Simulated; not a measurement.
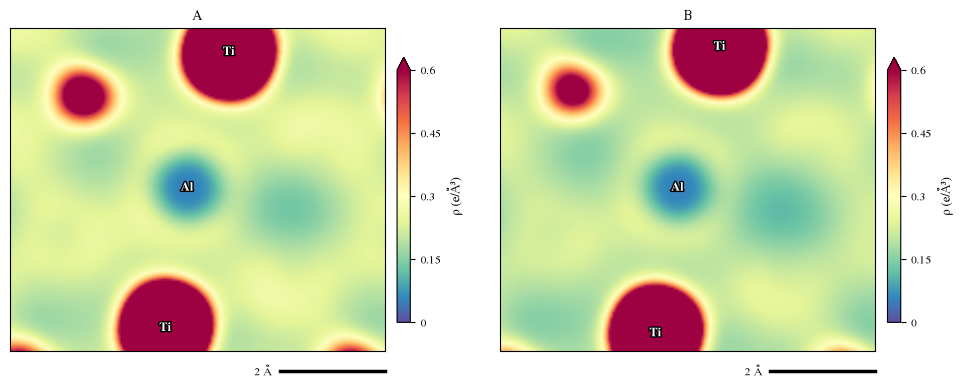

TiAl2. The valence charge density (pseudo) of two cells that differ in size and shape, on the (101) plane of each (indices in the axes of the calculation cell), at one length scale and on one colour scale: B has 16.0 Å³ an atom and A 14.7.

Space group Cmmm; a point of a scan over the structure, not its minimum; computed without spin polarisation; PAW files of the earlier set (soft_1).

Level of theory: DFT PBE, scalar-relativistic, plane waves, PAW.

In a PAW calculation such maps are meaningful between the atoms, not at the nuclei.

The larger cell:

```cif
data_structure
_symmetry_space_group_name_H-M 'P 1'
_symmetry_Int_Tables_number 1
_cell_length_a 6.4416
_cell_length_b 6.4416
_cell_length_c 3.9367
_cell_angle_alpha 90.000
_cell_angle_beta 90.000
_cell_angle_gamma 144.120
_cell_volume 95.74
loop_
_atom_site_label
_atom_site_type_symbol
_atom_site_fract_x
_atom_site_fract_y
_atom_site_fract_z
_atom_site_occupancy
Ti1 Ti 0.65602 0.34398 0.00000 1
Ti2 Ti 0.34398 0.65602 0.00000 1
Al1 Al 0.00000 0.00000 0.00000 1
Al2 Al 0.82709 0.17291 0.50000 1
Al3 Al 0.17291 0.82709 0.50000 1
Al4 Al 0.50000 0.50000 0.50000 1
```

The smaller cell: a = 6.377 Å, b = 6.377 Å, c = 3.695 Å, α = 90.00°, β = 90.00°, γ = 144.12°.

**What does the compression do to the bonding and the properties?**

From the larger cell to the smaller, one Ti–Al contact goes from 2.80 to 2.70 Å, and the density at its midpoint from 0.21 to 0.23 e/Å³; the pressure goes from 0.0 to 11 GPa.

Cost: of two timed runs behind this (PBE single point; inputs of 6 atoms), the shorter took 19 s of wall time and the longer 21 s, on 4 threads of Intel Xeon Platinum 8488C (Sapphire Rapids). Launch command: `dft run input.yaml --threads 4 --pin off --max-ram 8192MiB --backend cpu --events-out ev --progress --plain --runs-dir out`. The hosts were shared, and the program was a development build.
